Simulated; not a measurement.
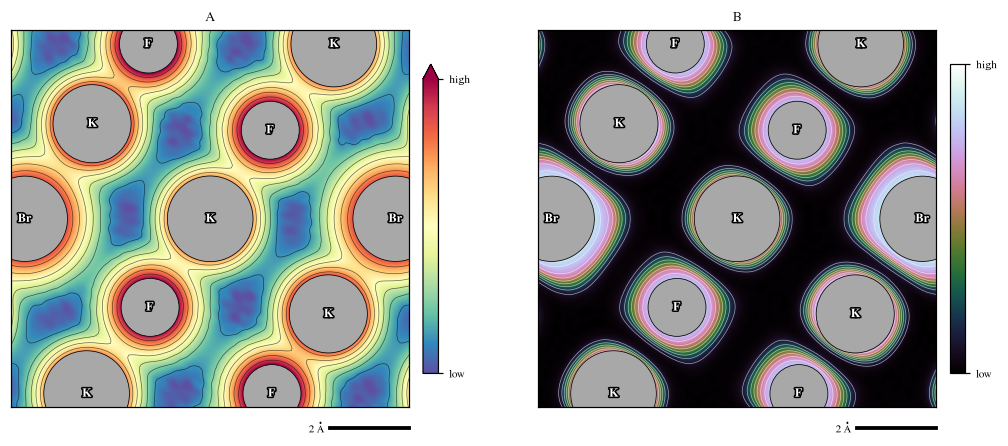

K$_{16}$BrF$_{15}$ (cell charge −1, with a compensating background) (cell with a defect): 2 fields on the (001) plane of the calculation cell, with unlabelled colour scales. Grey discs cover the atomic cores.

Spin-polarised.

These are results of DFT PBE, scalar-relativistic, plane waves, PAW, not measurements.

Q: Match the panels to the quantities (electron localisation function and valence pseudo-density).

A: Panel A: valence pseudo-density. Panel B: electron localisation function. From the grid: K–F (2.47 Å): ρ at the midpoint is about 0.2 e/Å³; the ELF is about 0.05 at the midpoint: no localised pair shows between them. K–Br (2.95 Å): ρ at the midpoint is about 0.16 e/Å³; the ELF is about 0.15 at the midpoint (no shared electron pair shows on this line).

The PBE relaxation behind this (32 atoms in its input) needed 48 s on 4 threads of Arm Neoverse V1, with a peak memory of 2 GiB. The host was shared, and the program was a development build.
